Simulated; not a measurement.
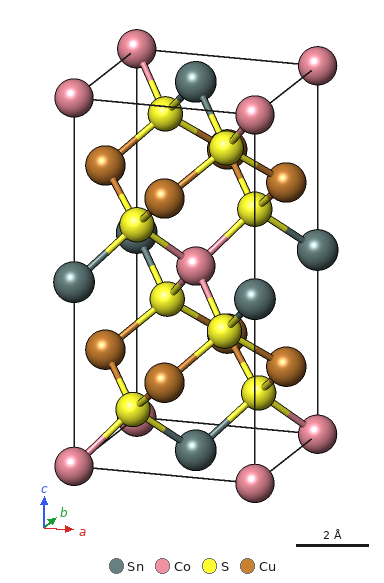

Drawn in the ball-and-stick manner and seen slightly off an axis. The parallelepiped is the conventional unit cell.

Lattice: a = 5.34 Å, b = 5.34 Å, c = 10.68 Å, α = 90.00°, β = 90.00°, γ = 90.00°.

Sticks join Co–S up to 2.92 Å, Cu–S up to 2.85 Å, S–Sn up to 3.04 Å (cut-off distances).

The composition is CoCu2SnS4.

To which lattice type does it belong?

Answer. Body-centred tetragonal.

What is the Hermann-Mauguin symbol of the space group?

Answer. I-42m (No. 121), with Sn on 2b, Co on 2a, S on 8i and Cu on 4d.

To which atoms is each Co bonded?

Answer. Each Co has four S in a tetrahedral arrangement at about 2.3 Å.

In how many dimensions do the bonds extend?

Answer. The bonds build a three-dimensional framework.

Provenance: a structure as deposited in the Crystallography Open Database, scaled to 97.0 % of the listed volume; not relaxed. It was run through an electronic-structure code as a DFT input.

Cost: the run behind this (8 atoms in its input) took 6.2 min on one thread (processor not recorded). The program was a development build.
